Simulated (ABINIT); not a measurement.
System: AlN (space group Fm-3m).

Computed with ABINIT 10.8.3: plane-wave DFT, no spin polarisation; energies at scaled volumes of the given cell, shape and fractions fixed, counted from the fit's minimum, third-order Birch-Murnaghan fit. All runs: no spin polarisation.

```csv
setting,value
k mesh,11×11×11
occupations,Fermi–Dirac
smearing width,0.05 eV
wave cutoff,707.5 eV
```

Settings that differ: PBEsol: potentials JTH-PAW-PBE-v2.0; LDA: potentials JTH-PAW-LDA-v2.0.

Describe the result: the pressure against volume, with one curve for each functional. The cases: PBEsol; LDA.

The fitted equilibrium volumes, smallest first, are LDA 8.053, PBEsol 8.314 Å³/atom. The fitted bulk moduli, smallest first, are PBEsol 263.1, LDA 276.5 GPa. For PBEsol, the pressure falls from 14.09 GPa at volume 7.9161 Å³/atom to −16.36 GPa at 8.9267 Å³/atom, and changes sign near 8.31 Å³/atom. For LDA, the pressure falls from 4.75 GPa at volume 7.9161 Å³/atom to −23.35 GPa at 8.9267 Å³/atom, and changes sign near 8.05 Å³/atom.

PBEsol:
```tsv
volume (Å³/atom)	pressure (GPa)
7.9161	14.09
8.0845	7.66
8.2530	1.84
8.4214	-3.42
8.5898	-8.17
8.7583	-12.46
8.9267	-16.36
```

LDA:
```tsv
volume (Å³/atom)	pressure (GPa)
7.9161	4.75
8.0845	-1.22
8.2530	-6.60
8.4214	-11.46
8.5898	-15.84
8.7583	-19.78
8.9267	-23.35
```

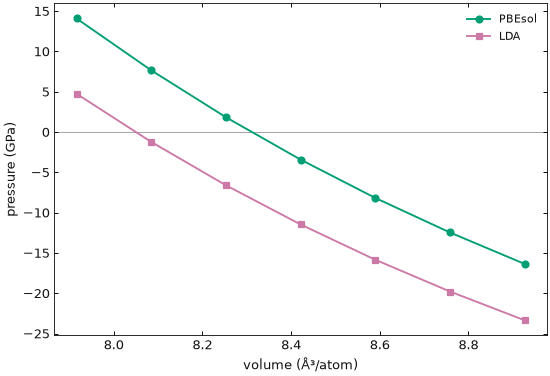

Keep in mind: pressures at fixed basis lie under the slope of the energies.

Wall time of the runs with 2 atoms in the input: LDA equation of state, 57 s; PBEsol equation of state, 86 s. They ran on one thread of Arm Neoverse V1. Launch command: `abinit run.abi > log 2>&1`. The times give a sense of scale, and aren't a controlled comparison. The hosts were shared with other jobs, which can slow a run.
